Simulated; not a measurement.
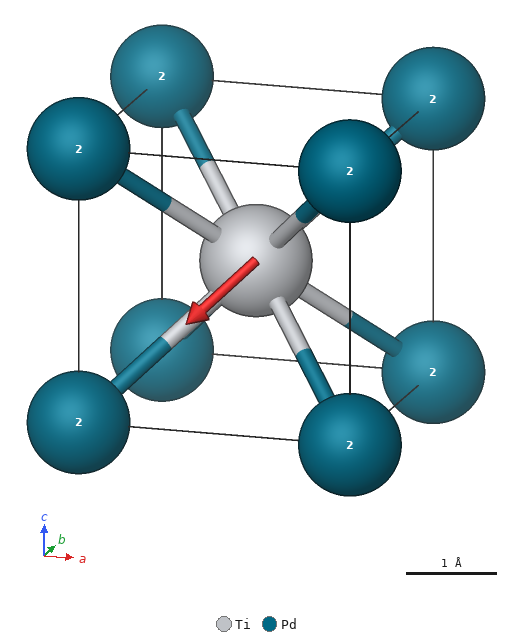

Crystalline TiPd (Pm-3m): the whole Ti sublattice is shifted rigidly, towards the nearest copy of atom 2 (Pd) at 2.754 Å, all else fixed. The picture shows the reference cell. The red arrows give the direction of positive displacement. Style: ball-and-stick. Shown: the cell of the calculation, slightly off an axis.

Method: DFT PBEsol, scalar-relativistic, plane waves, PAW. Settings: plane-wave cutoff 420 eV; k-point mesh 16 × 16 × 16; occupations gaussian; smearing width 0.15 eV; no spin polarisation. Energies (free energies at the smearing named) are counted from the cell as listed in its source, which wasn't relaxed.

Input
```yaml
crystal:
  lattice:
    - [3.18, 0.0, 0.0]
    - [0.0, 3.18, 0.0]
    - [0.0, 0.0, 3.18]
  atoms:
    - { symbol: Ti, position: [0.5, 0.5, 0.5] }
    - { symbol: Pd, position: [0.0, 0.0, 0.0] }
basis:
  ecutwfc: 420
kpoints:
  mp_grid: { grid: [16, 16, 16] }
hamiltonian:
  xc: pbesol
scf:
  occupations: { method: gaussian, width: 0.15 }
output:
  forces: true
  stress: true
  eigenvalues: true
  write_density: true
  write_potential: true
  elf: true
  volumetric_format: npy
```

Command:
```bash
dft run input.yaml --threads 1 --pin off --max-ram 2560MiB --backend cpu --events-out ev --progress --plain --runs-dir out
```

> What energies does the calculation give (the displacement: −0.1000, −0.0750, −0.0500, −0.0250, 0.0000, 0.0125, 0.0250, 0.0375, 0.0500, 0.0625, 0.0750, 0.0875, 0.1000 Å)?

| displacement (Å) | E − E(ref) (meV/cell) |
| --- | --- |
| −0.1000 | 14.0 |
| −0.0750 | 7.8 |
| −0.0500 | 3.5 |
| −0.0250 | 0.9 |
| 0.0000 | 0.0 |
| 0.0125 | 0.2 |
| 0.0250 | 0.9 |
| 0.0375 | 2.0 |
| 0.0500 | 3.5 |
| 0.0625 | 5.4 |
| 0.0750 | 7.8 |
| 0.0875 | 10.7 |
| 0.1000 | 14.0 |

Points that are alike by symmetry were computed once.

The lowest computed point lies at the displacement 0.00 Å (0.0 meV/cell). The end points stand at 14.0 meV/cell (−0.10 Å) and 14.0 meV/cell (0.10 Å). A fit over the points gives a curvature at zero of about 2.8 eV/Å² per cell. The well is symmetric. At the highest point the shortest interatomic distance is 2.65 Å, against 2.75 Å in the reference. The distortion takes the space group from Pm-3m to R3m.

Time and hardware: 9 of the runs behind this (PBEsol single point; inputs of 2 atoms) took 7.8 to 24 s of wall time each (median 24 s), on one thread of Arm Neoverse V1. The hosts were shared, and the program was a development build.
